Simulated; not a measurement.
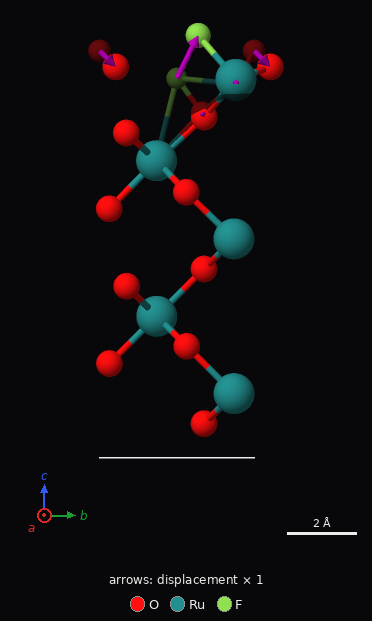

This is a constrained relaxation of a slab of composition Ru$_{5}$O$_{10}$F (cut from the P4_2/mnm phase). The starting structure is drawn faded, the final one solid; purple arrows show the displacements, at their true length.

A ball-and-stick model of the 2 × 1 repeat of the cell, outlined in the plane, without the vacuum (origin shifted), seen along the a axis.

Case: F put at a hollow O-O site. The slab is the (1 0 0) face of RuO2 with F on it. 7 atoms are held fixed.

Theory: DFT PBE, scalar-relativistic, plane waves, PAW.

The input:
```yaml
crystal:
  lattice:
    - [3.1192023544, 0.0, 0.0]
    - [0.0, 4.5229997755, 0.0]
    - [0.0, 0.0, 29.8039188572]
  atoms:
    - { symbol: O, position: [0.0, 0.3056688709, 0.2851973944] }
    - { symbol: Ru, position: [0.5, 0.5, 0.3146888065] }
    - { symbol: O, position: [0.0, 0.6943311291, 0.3441802186] }
    - { symbol: O, position: [0.5, 0.1943311291, 0.3610766738] }
    - { symbol: Ru, position: [0.0, 0.0, 0.3905680859] }
    - { symbol: O, position: [0.5, 0.8056688709, 0.420059498] }
    - { symbol: O, position: [0.0, 0.3056688709, 0.4369559533] }
    - { symbol: Ru, position: [0.5, 0.4996376307, 0.4663414339] }
    - { symbol: O, position: [0.0, 0.6937959076, 0.4958238007] }
    - { symbol: O, position: [0.5, 0.1935395352, 0.5132176943] }
    - { symbol: Ru, position: [0.0, -0.0036126832, 0.5426334228] }
    - { symbol: O, position: [0.5, 0.8033674949, 0.5722194973] }
    - { symbol: O, position: [0.0, 0.2926556638, 0.5903063138] }
    - { symbol: Ru, position: [0.5, 0.5125890533, 0.6184009524] }
    - { symbol: O, position: [0.0, 0.6304910466, 0.6509162696] }
    - { symbol: F, position: [1.0, 0.1304910466, 0.6240741618] }
basis:
  ecutwfc: 420
kpoints:
  mp_grid: { grid: [9, 7, 1] }
hamiltonian:
  xc: pbe
scf:
  occupations: { method: gaussian, width: 0.1 }
output:
  forces: true
  eigenvalues: true
  write_density: true
  write_potential: true
  elf: true
  volumetric_format: npy
relax:
  adjacent_minimum: "off"
  f_tol: 0.03
  max_steps: 70
  constraints: [{ sites: [0, 1, 2, 3, 4, 5, 6] }]
efield:
  axis: 3
  dipole_correction: true
  ramp_width: 0.04
```

Run as
```bash
dft run input.yaml --threads 4 --pin off --max-ram 10240MiB --backend cpu --events-out ev --progress --plain --runs-dir out
```

### What happened in the run?

F16 moves most: 1.40 Å at 26° to the normal (+c side). Largest moves by element: F 1.40 Å, O 0.66 Å, Ru 0.14 Å. The cell stays as it was. Near-neighbour distances that change, for instance: Ru11–F16 2.502 → 3.861 Å, O13–F16 1.245 → 2.395 Å, O12–Ru14 1.904 → 2.051 Å, O13–Ru14 2.031 → 2.124 Å. Near contacts open: O13–F16 (1.25 → 2.39 Å). Among the angles between lasting bonds that change: Ru14–O13–Ru14 100.4° → 94.5°, O12–Ru11–O13 88.8° → 93.0°, Ru11–O13–Ru14 129.5° → 132.3°. After 14 geometry steps the energy has fallen by 4.550 eV per cell of the calculation. The largest force component left free by the constraints goes from 10 to 0.021 eV/Å.

Limits of the set-up: the cell has an odd number of electrons but was run without spin polarisation; the periodic images lie only 3.1 Å apart, so the values are limited by the cell's size.

Run time: the PBE relaxation behind this (16 atoms in its input) needed 7.7 min (wall time) on 4 threads of Arm Neoverse V1, with a peak memory of 1.4 GiB. The host was shared, so the time is rough. The program was a development build.
